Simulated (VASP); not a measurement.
Geometry relaxation of CdCu2SnS4 (part 2 of 4)

CdCu2SnS4 (I-42m, 8 atoms in the cell); Kohn-Sham DFT of a periodic cell, LDA, VASP PAW LDA potentials, recommended, no spin polarisation (VASP 6.6.1); cutoff 600 eV, 10×10×10 k-mesh, methfessel-paxton of 0.1 eV. The structure derives from a Materials Project entry.

Geometry of the input (Å; fractional positions):
```
-2.8092  2.8092  5.4934
2.8092  -2.8092  5.4934
2.8092  2.8092  -5.4934
Cd 0.0000  0.0000  0.0000
Cu 0.7500  0.2500  0.5000
Cu 0.2500  0.7500  0.5000
Sn 0.5000  0.5000  0.0000
S  0.3986  0.8818  -0.0000
S  0.8818  0.3986  0.0000
S  0.6014  0.6014  0.4832
S  0.1182  0.1182  0.5168
```

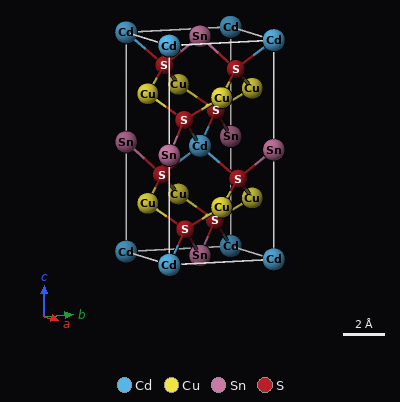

Fig. 1: The input geometry (ball-and-stick view of the cell 2 times as large as that of the calculation, set on its symmetry axes, seen slightly off an axis). An atom can appear more than once, as a periodic image.

Parts of OUTCAR, continued:
```
   k-points           NKPTS =    102   k-points in BZ     NKDIM =    102   number of bands    NBANDS=     43
   number of dos      NEDOS =    301   number of ions     NIONS =      8
   total plane-waves  NPLWV = 157464
   dimension x,y,z NGX =    54 NGY =   54 NGZ =   54
   dimension x,y,z NGXF=   108 NGYF=  108 NGZF=  108
   ions per type =               1   2   1   4
   NGX,Y,Z   is equivalent  to a cutoff of  13.24, 13.24, 13.24 a.u.
   NGXF,Y,Z  is equivalent  to a cutoff of  26.48, 26.48, 26.48 a.u.
 SYSTEM =  unknown system
   PREC   = accura    normal or accurate (medium, high low for compatibility)
   ISTART =      0    job   : 0-new  1-cont  2-samecut
   ICHARG =      2    charge: 1-file 2-atom 10-const
   ISPIN  =      1    spin polarized calculation?
   LNONCOLLINEAR =      F non collinear calculations
   LSORBIT =      F    spin-orbit coupling
   LASPH  =      T    aspherical Exc in radial PAW
   ENCUT  =  600.0 eV  44.10 Ry    6.64 a.u.  13.54 13.54 13.54*2*pi/ulx,y,z
   NELM   =     80;   NELMIN=  2; NELMDL= -5     # of ELM steps
   EDIFF  = 0.1E-05   stopping-criterion for ELM
   LREAL  =      F    real-space projection
   EDIFFG = -.1E-01   stopping-criterion for IOM
   NSW    =     90    number of steps for IOM
   IBRION =      2    ionic relax: 0-MD 1-quasi-New 2-CG
   NFREE  =      1    steps in history (QN), initial steepest desc. (CG)
   ISIF   =      3    stress and relaxation
   ISYM   =      2    0-nonsym 1-usesym 2-fastsym
   POTIM  = 0.5000    time-step for ionic-motion
   TEBEG  =    0.0;   TEEND  =   0.0 temperature during run
   PSTRESS=    0.0 pullay stress
   NELECT =      72.0000    total number of electrons
   NUPDOWN=      -1.0000    fix difference up-down
   EMIN   =  10.00;   EMAX   =-10.00  energy-range for DOS
   EFERMI =   0.00;   METHOD = LEGACY
   ISMEAR =     1;   SIGMA  =   0.10  broadening in eV -4-tet -1-fermi 0-gaus
   EFERMI_NEDOS =   21; number of points for ismear=-14 and -15
   IALGO  =     38    algorithm
   IMIX   =      4    mixing-type and parameters
     AMIX     =   0.40;   BMIX     =  1.00
     AMIX_MAG =   1.60;   BMIX_MAG =  1.00
  volume/ion in A,a.u.               =      21.68       146.27
  Fermi-wavevector in a.u.,A,eV,Ry     =   1.221338  2.307994 20.295347  1.491666
  Thomas-Fermi vector in A             =   2.356524
   LORBIT       =      0    0 simple, 1 ext, 2 COOP (PROOUT), +10 PAW based schemes
   GGA     = CA    functional components
   LHFCALC =     F    Hartree Fock is set to
   AEXX    =    0.0000 exact exchange contribution
   IVDW    =     0    specifies the selected vdW correction
   LEPSILON=     F    determine dielectric tensor
   LRPA    =     F    only Hartree local field effects (RPA)
 conjugate gradient relaxation of ions
 non-spin polarized calculation
 Methfessel and Paxton  Order N= 1 SIGMA  =   0.10
  energy-cutoff  :      600.00
  volume of cell :      173.40
 maximum number of plane-waves:      5821
   NGX = 27   NGY = 27   NGZ = 27

--------------------------------------- Ionic step        1  -------------------------------------------

 number of electron      72.0000011 magnetization

 Free energy of the ion-electron system (eV)
  ---------------------------------------------------
  ext. energy  EPLUGINS =         0.00000000
  ---------------------------------------------------
  free energy    TOTEN  =       -37.41541653 eV

  energy without entropy =      -37.41622628  energy(sigma->0) =      -37.41568644

 E-fermi :   4.1047     XC(G=0):  -9.9580     alpha+bet : -9.5059

 val. band max:        4.0996716330   @ k =   0.0000   0.0000   0.0000
 cond. band min:       4.4856093966   @ k =   0.1000   0.0000   0.0000
 fundamental gap:      0.3859377636
 Fermi energy:         4.1047385410

 k-point     1 :       0.0000    0.0000    0.0000
  band No.  band energies     occupation
      1     -17.9352      2.00000
      2     -17.9352      2.00000
      3     -17.9291      2.00000
      4     -17.8629      2.00000
      5     -17.8521      2.00000
      6      -9.9947      2.00000
      7      -8.6544      2.00000
      8      -8.6544      2.00000
      9      -8.6452      2.00000
     10      -4.4573      2.00000
     11      -4.3107      2.00000
     12      -4.2937      2.00000
     13      -4.2937      2.00000
     14      -4.2726      2.00000
     15      -3.5094      2.00000
     16      -1.0480      2.00000
     17      -1.0198      2.00000
     18      -0.8967      2.00000
     19      -0.2388      2.00000
     20      -0.2388      2.00000
     21       0.1963      2.00000
     22       0.4419      2.00000
     23       0.4419      2.00000
     24       0.6615      2.00000
     25       1.3514      2.00000
     26       1.3514      2.00000
     27       2.1297      2.00000
     28       2.1946      2.00000
     29       2.1946      2.00000
     30       2.2083      2.00000
     31       2.2369      2.00000
     32       2.5748      2.00000
     33       2.5883      2.00000
     34       3.9594      2.05937
     35       4.0872      1.29263
     36       4.0872      1.29263
     37       4.0997      1.08564
     38       6.1395      0.00000
     39       7.0543      0.00000
     40       7.4892      0.00000
     41       7.6592      0.00000
     42       7.6592      0.00000
     43       9.0634      0.00000

 k-point     2 :       0.1000    0.0000    0.0000
  band No.  band energies     occupation
      1     -17.9352      2.00000
      2     -17.9352      2.00000
      3     -17.9291      2.00000
      4     -17.8629      2.00000
      5     -17.8521      2.00000
      6      -9.9661      2.00000
      7      -8.6826      2.00000
      8      -8.6669      2.00000
      9      -8.6463      2.00000
     10      -4.4611      2.00000
     11      -4.3176      2.00000
     12      -4.3045      2.00000
     13      -4.2888      2.00000
     14      -4.2704      2.00000
     15      -3.4887      2.00000
     16      -1.1248      2.00000
     17      -0.9591      2.00000
     18      -0.8941      2.00000
     19      -0.2321      2.00000
     20      -0.1675      2.00000
     21       0.2049      2.00000
     22       0.4338      2.00000
     23       0.4510      2.00000
     24       0.6672      2.00000
     25       1.2179      2.00000
     26       1.3316      2.00000
     27       2.1368      2.00000
     28       2.1777      2.00000
     29       2.2100      2.00000
     30       2.2633      2.00000
     31       2.2774      2.00000
     32       2.5809      2.00000
     33       2.6526      2.00000
     34       3.5979      2.00000
     35       4.0006      2.05789
     36       4.0660      1.60471
     37       4.4856     -0.00000
     38       6.2673      0.00000
     39       6.9557      0.00000
     40       7.5940      0.00000
     41       7.6042      0.00000
     42       7.6430      0.00000
     43       9.0343      0.00000

 k-point     3 :       0.2000    0.0000    0.0000
  band No.  band energies     occupation
      1     -17.9353      2.00000
      2     -17.9352      2.00000
      3     -17.9292      2.00000
      4     -17.8628      2.00000
      5     -17.8521      2.00000
      6      -9.8837      2.00000
      7      -8.7583      2.00000
      8      -8.6937      2.00000
      9      -8.6614      2.00000
     10      -4.4814      2.00000
     11      -4.3402      2.00000
     12      -4.3105      2.00000
     13      -4.2836      2.00000
     14      -4.2661      2.00000
     15      -3.4297      2.00000
     16      -1.1641      2.00000
     17      -0.9915      2.00000
     18      -0.7940      2.00000
     19      -0.1962      2.00000
     20      -0.0528      2.00000
     21       0.1634      2.00000
     22       0.3861      2.00000
     23       0.4828      2.00000
     24       0.7217      2.00000
     25       0.9677      2.00000
     26       1.2853      2.00000
     27       2.1312      2.00000
     28       2.1628      2.00000
     29       2.2514      2.00000
     30       2.3369      2.00000
     31       2.3649      2.00000
     32       2.6287      2.00000
     33       2.8178      2.00000
     34       3.2562      2.00000
     35       3.7834      2.00005
     36       3.9575      2.05771
     37       4.9224     -0.00000
     38       6.6121      0.00000
     39       6.7320      0.00000
     40       7.4568      0.00000
     41       7.6339      0.00000
     42       7.9183      0.00000
     43       8.9214      0.00000

 k-point     4 :       0.3000    0.0000   -0.0000
  band No.  band energies     occupation
      1     -17.9354      2.00000
      2     -17.9352      2.00000
      3     -17.9293      2.00000
      4     -17.8627      2.00000
      5     -17.8520      2.00000
      6      -9.7589      2.00000
      7      -8.8770      2.00000
      8      -8.7213      2.00000
      9      -8.6844      2.00000
     10      -4.5259      2.00000
     11      -4.3535      2.00000
     12      -4.3086      2.00000
     13      -4.2847      2.00000
     14      -4.2608      2.00000
     15      -3.3475      2.00000
     16      -1.1392      2.00000
     17      -0.9641      2.00000
     18      -0.7152      2.00000
     19      -0.1495      2.00000
     20      -0.0385      2.00000
     21       0.0135      2.00000
     22       0.3411      2.00000
     23       0.5064      2.00000
     24       0.7894      2.00000
     25       0.8537      2.00000
     26       1.2347      2.00000
     27       2.1182      2.00000
     28       2.1612      2.00000
     29       2.2737      2.00000
     30       2.3972      2.00000
     31       2.4301      2.00000
     32       2.7549      2.00000
     33       2.9846      2.00000
     34       3.0570      2.00000
     35       3.4792      2.00000
     36       3.7949      2.00011
     37       5.2631     -0.00000
     38       6.5770      0.00000
     39       7.1702      0.00000
     40       7.3410      0.00000
     41       7.6478      0.00000
     42       8.2218      0.00000
     43       8.9164      0.00000

 k-point     5 :       0.4000    0.0000    0.0000
  band No.  band energies     occupation
      1     -17.9354      2.00000
      2     -17.9351      2.00000
      3     -17.9293      2.00000
      4     -17.8626      2.00000
      5     -17.8520      2.00000
      6      -9.6200      2.00000
      7      -9.0132      2.00000
      8      -8.7406      2.00000
      9      -8.7047      2.00000
     10      -4.5706      2.00000
     11      -4.3530      2.00000
     12      -4.3052      2.00000
     13      -4.2910      2.00000
     14      -4.2562      2.00000
     15      -3.2743      2.00000
     16      -1.0231      2.00000
     17      -0.9332      2.00000
     18      -0.6246      2.00000
     19      -0.3299      2.00000
     20      -0.1794      2.00000
     21      -0.0116      2.00000
     22       0.4168      2.00000
     23       0.4820      2.00000
     24       0.8097      2.00000
     25       0.9214      2.00000
     26       1.1850      2.00000
     27       2.1004      2.00000
     28       2.1653      2.00000
     29       2.2708      2.00000
     30       2.3901      2.00000
     31       2.5572      2.00000
     32       2.8510      2.00000
     33       2.9633      2.00000
     34       3.1462      2.00000
     35       3.1959      2.00000
     36       3.5949      2.00000
     37       5.4534     -0.00000
     38       6.7029      0.00000
     39       7.2770      0.00000
     40       7.6488      0.00000
     41       7.8264      0.00000
     42       8.2156      0.00000
     43       9.2870      0.00000

 [... the levels of 18 k-points are left out ...]

 k-point    24 :       0.4000    0.3000   -0.0000
  band No.  band energies     occupation
      1     -17.9355      2.00000
      2     -17.9353      2.00000
      3     -17.9295      2.00000
      4     -17.8624      2.00000
      5     -17.8519      2.00000
      6      -9.4449      2.00000
      7      -9.0041      2.00000
      8      -8.8590      2.00000
      9      -8.7810      2.00000
     10      -4.4868      2.00000
     11      -4.3538      2.00000
     12      -4.3174      2.00000
     13      -4.2813      2.00000
     14      -4.2455      2.00000
     15      -3.4297      2.00000
     16      -1.4977      2.00000
     17      -1.2441      2.00000
     18      -0.9687      2.00000
     19      -0.1031      2.00000
     20       0.2366      2.00000
     21       0.3014      2.00000
     22       0.4545      2.00000
     23       0.5047      2.00000
     24       0.8512      2.00000
     25       1.1296      2.00000
     26       1.2651      2.00000
     27       2.1659      2.00000
     28       2.1826      2.00000
     29       2.3462      2.00000
     30       2.4938      2.00000
     31       2.5357      2.00000
     32       2.7836      2.00000
     33       2.9644      2.00000
     34       3.2768      2.00000
     35       3.5482      2.00000
     36       3.6174      2.00000
     37       5.0556     -0.00000
     38       6.4748      0.00000
     39       7.1477      0.00000
     40       7.4703      0.00000
     41       8.1688      0.00000
     42       8.3226      0.00000
     43       9.0115      0.00000

 [... further k-points ...]

------------------------ aborting loop because EDIFF is reached ----------------------------------------

  FORCE on cell =-STRESS in cart. coord.  units (eV):
  Direction    XX          YY          ZZ          XY          YZ          ZX
  --------------------------------------------------------------------------------------
  -------------------------------------------------------------------------------------
  Total       -5.5898263     -5.5898263     -5.2908089      0.0000000      0.0000000      0.0000000
  in kB      -51.6486851    -51.6486851    -48.8858345      0.0000000      0.0000000      0.0000000
  external PRESSURE =     -50.7277349 kB  Pullay stress =       0.0000000 kB

 VOLUME and BASIS-vectors are now :
 -----------------------------------------------------------------------------
  energy-cutoff  :      600.00
  volume of cell :      173.40
      direct lattice vectors                 reciprocal lattice vectors
    -2.809154000  2.809154000  5.493366000     0.000000000  0.177989530  0.091018876
     2.809154000 -2.809154000  5.493366000     0.177989530  0.000000000  0.091018876
     2.809154000  2.809154000 -5.493366000     0.177989530  0.177989530  0.000000000

 POSITION                                       TOTAL-FORCE (eV/Angst)
 -----------------------------------------------------------------------------------
      0.00000      0.00000      0.00000        -0.000000     -0.000000      0.000000
     -0.00000      2.80915      2.74668         0.000000     -0.000000      0.000000
      2.80915     -0.00000      2.74668        -0.000000     -0.000000      0.000000
      0.00000      0.00000      5.49337        -0.000000     -0.000000     -0.000000
      1.35742     -1.35742      7.03385         0.075040     -0.075040      0.098615
     -1.35742      1.35742      7.03385        -0.075040      0.075040      0.098615
      1.35742      1.35742      3.95288         0.075040      0.075040     -0.098615
      1.45173      1.45173     -1.54048        -0.075040     -0.075040     -0.098615
 -----------------------------------------------------------------------------------
    total drift:                               -0.000002     -0.000002     -0.000002

  FREE ENERGIE OF THE ION-ELECTRON SYSTEM (eV)
  ---------------------------------------------------
  free  energy   TOTEN  =       -37.4154165254 eV

  energy  without entropy=      -37.4162262767  energy(sigma->0) =      -37.41568644

--------------------------------------- Ionic step        2  -------------------------------------------

 number of electron      72.0000008 magnetization

------------------------ aborting loop because EDIFF is reached ----------------------------------------

  FORCE on cell =-STRESS in cart. coord.  units (eV):
  Direction    XX          YY          ZZ          XY          YZ          ZX
  --------------------------------------------------------------------------------------
  -------------------------------------------------------------------------------------
  Total        2.3897968      2.3897968      2.6160431      0.0000000      0.0000000      0.0000000
  in kB       24.4279931     24.4279931     26.7406351      0.0000000      0.0000000      0.0000000
  external PRESSURE =      25.1988738 kB  Pullay stress =       0.0000000 kB

 VOLUME and BASIS-vectors are now :
 -----------------------------------------------------------------------------
  energy-cutoff  :      600.00
  volume of cell :      156.74
      direct lattice vectors                 reciprocal lattice vectors
    -2.714461613  2.714461613  5.318098329     0.000000000  0.184198589  0.094018570
     2.714461613 -2.714461613  5.318098329     0.184198589  0.000000000  0.094018570
     2.714461613  2.714461613 -5.318098329     0.184198589  0.184198589  0.000000000

 POSITION                                       TOTAL-FORCE (eV/Angst)
 -----------------------------------------------------------------------------------
      2.71446      2.71446      5.31810         0.000000     -0.000000     -0.000000
      0.00000      2.71446      2.65905         0.000000     -0.000000     -0.000000
      2.71446      0.00000      2.65905         0.000000     -0.000000     -0.000000
      2.71446      2.71446      0.00000         0.000000     -0.000000     -0.000000
      1.31516     -1.31516      6.81404         0.149383     -0.149383      0.232899
     -1.31516      1.31516      6.81404        -0.149383      0.149383      0.232899
      1.31516      1.31516      3.82216         0.149383      0.149383     -0.232899
      1.39930      1.39930     -1.49594        -0.149383     -0.149383     -0.232899
 -----------------------------------------------------------------------------------
    total drift:                               -0.000000     -0.000000     -0.000001

  FREE ENERGIE OF THE ION-ELECTRON SYSTEM (eV)
  ---------------------------------------------------
  free  energy   TOTEN  =       -37.5927729592 eV
```

Timing: the LDA cell relaxation behind this (8 atoms in its input) took 20 min of wall time on 4 MPI ranks of Intel Xeon Platinum 8559C (Emerald Rapids). The command was `mpirun -np 4 vasp_std > vasp.out`. The host was shared, so the time is rough.
